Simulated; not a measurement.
RuSi16H16C16O8: single-point calculation (part 3 of 3)

RuSi16H16C16O8 (slab, 57 atoms in the cell); DFT PBE+D3(BJ), scalar-relativistic, plane waves, PAW, no spin polarisation; cutoff 420 eV, 3×2×1 k-mesh, Gaussian smearing of 0.05 eV. The structure derives from an entry of the Crystallography Open Database. It belongs to a series of runs on one base structure; here: the whole at its places in the relaxed adsorbed structure.

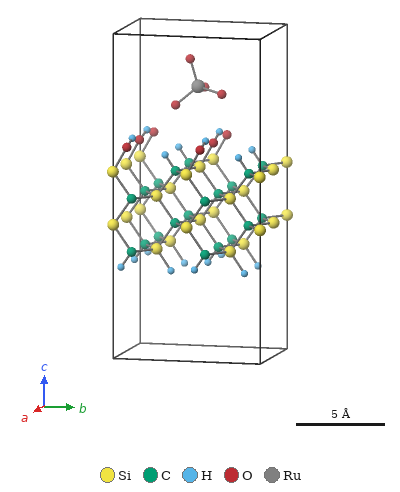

**Figure 1.** The structure as given in the input (ball-and-stick view of the cell of the calculation, with the vacuum cut short, seen slightly off an axis). An atom can appear more than once, as a periodic image.

The program's output, continued:
```
  k-point 2: bands = ["-78.2848", "-48.3448", "-48.3347", "-48.3307", "-20.9625", "-20.8851", "-20.7577", "-20.6673", "-20.3558", "-20.1081", "-20.0923", "-20.0658", "-15.6203", "-14.6026", "-14.2290", "-14.2123", "-14.1480", "-13.3696", "-13.3497", "-13.3012", "-13.2472", "-13.1882", "-12.5397", "-12.4813", "-12.4237", "-12.0063", "-11.6724", "-11.4983", "-9.4075", "-9.3300", "-9.1248", "-8.9862", "-8.8585", "-8.4865", "-8.4570", "-8.4443", "-8.4172", "-8.3990", "-8.3223", "-8.2412", "-8.2271", "-8.0244", "-7.9325", "-7.8893", "-7.8617", "-7.4179", "-7.2891", "-7.1156", "-7.0370", "-6.9738", "-6.3016", "-6.2714", "-6.2290", "-6.1781", "-6.1409", "-6.0441", "-5.8864", "-5.6263", "-5.5635", "-5.5155", "-5.3350", "-5.3035", "-5.1973", "-5.1885", "-5.1228", "-4.9835", "-4.9612", "-4.9476", "-4.9069", "-4.7913", "-4.6629", "-4.5067", "-4.4596", "-4.3779", "-4.3550", "-4.3175", "-4.2186", "-4.1778", "-4.1577", "-4.1389", "-4.0672", "-3.9966", "-3.8958", "-3.8726", "-3.8615", "-3.6815", "-3.5073", "-3.3961", "-3.3265", "-3.2570", "-3.2039", "-3.1102", "-2.8218", "-2.7644", "-2.7160", "-2.6083", "-2.4847", "-2.4261", "-2.4012", "-2.3684", "-2.3273", "-2.3176", "-2.1779", "-1.9989", "-1.0569", "-1.0544", "0.9260", "0.9590", "1.0356", "2.0686", "2.4264", "2.4603", "3.5550", "3.5711", "3.7438", "3.9828", "4.0191", "4.0718", "4.1957", "4.2871", "4.2903", "4.3823", "4.4347", "4.5549", "4.6259", "4.7074", "4.7682", "4.9020", "4.9594", "4.9781", "5.0699", "5.1659", "5.1833", "5.2936", "5.3304", "5.5030", "5.5169", "5.5790", "5.6620", "5.8414", "5.9277", "5.9665", "6.0446", "6.1101", "6.1383", "6.2148", "6.2587", "6.3013", "6.3251", "6.4319", "6.4872", "6.5786", "6.6395", "6.6811", "6.7867", "6.8144", "6.8610", "6.9124", "6.9377", "7.0116", "7.0899"]
  k-point 3: bands = ["-78.2848", "-48.3448", "-48.3347", "-48.3307", "-20.9596", "-20.8881", "-20.7565", "-20.6687", "-20.3554", "-20.1082", "-20.0923", "-20.0657", "-15.2480", "-15.2412", "-14.2612", "-14.2542", "-13.9723", "-13.9614", "-13.1343", "-13.1212", "-12.6790", "-12.6664", "-12.5352", "-12.5305", "-12.1105", "-12.0944", "-12.0769", "-12.0636", "-9.4805", "-9.3177", "-9.0707", "-9.0306", "-8.5241", "-8.5135", "-8.4803", "-8.4684", "-8.4520", "-8.4181", "-8.4015", "-8.2812", "-8.1968", "-8.1460", "-8.0907", "-8.0670", "-7.9199", "-7.5036", "-7.2797", "-6.9599", "-6.7477", "-6.7186", "-6.6578", "-6.3979", "-6.3813", "-6.1843", "-6.0228", "-5.9905", "-5.8884", "-5.7498", "-5.6874", "-5.5836", "-5.3282", "-5.2001", "-5.0451", "-4.9811", "-4.9428", "-4.8851", "-4.8357", "-4.8114", "-4.7924", "-4.7038", "-4.4857", "-4.4745", "-4.4294", "-4.3680", "-4.3399", "-4.2345", "-4.1911", "-4.1701", "-4.1367", "-4.1151", "-3.9226", "-3.9214", "-3.8929", "-3.8831", "-3.7437", "-3.5943", "-3.5761", "-3.5356", "-3.4053", "-3.3927", "-3.1917", "-3.1662", "-3.0747", "-3.0600", "-2.9348", "-2.9119", "-2.7575", "-2.6722", "-2.4375", "-2.4136", "-2.3136", "-2.2636", "-1.7406", "-1.7303", "-1.0572", "-1.0542", "0.9233", "0.9550", "1.0352", "2.8058", "2.8143", "2.9084", "2.9124", "2.9970", "3.0016", "3.8389", "3.8770", "4.0477", "4.0682", "4.1627", "4.2337", "4.3206", "4.3384", "4.3491", "4.3875", "4.4646", "4.4732", "4.8824", "4.8858", "5.0743", "5.1789", "5.2289", "5.2756", "5.3196", "5.3727", "5.4544", "5.5016", "5.8699", "5.9054", "5.9229", "5.9440", "6.0573", "6.0715", "6.0893", "6.1021", "6.2546", "6.3245", "6.3764", "6.4034", "6.4461", "6.5014", "6.5717", "6.5941", "6.6075", "6.6175", "6.6694", "6.7253", "6.8829", "6.9130", "6.9298", "6.9441"]
```

Key numbers:

```json
{"quantity": "outcome", "value": "converged"}
{"quantity": "electrons treated", "value": "208"}
{"quantity": "free energy", "value": "−24872.9570 eV"}
{"quantity": "work function, top face", "value": "5.78 eV"}
{"quantity": "work function, bottom face", "value": "5.08 eV"}
{"quantity": "Fermi energy", "value": "−1.118 eV"}
{"quantity": "gap on the k-point mesh", "value": "0.07 eV"}
{"quantity": "work function (upper face)", "value": "5.78 eV"}
{"quantity": "largest force (length of the vector)", "value": "0.558 eV/Å"}
{"quantity": "hardware", "value": "4 threads of Intel Xeon @ 2.50GHz (Skylake/Cascade Lake), 32 GiB of memory available, shared host"}
{"quantity": "wall time", "value": "42 s (CPU time 2.1 min)"}
{"quantity": "peak memory", "value": "3.8 GiB"}
```
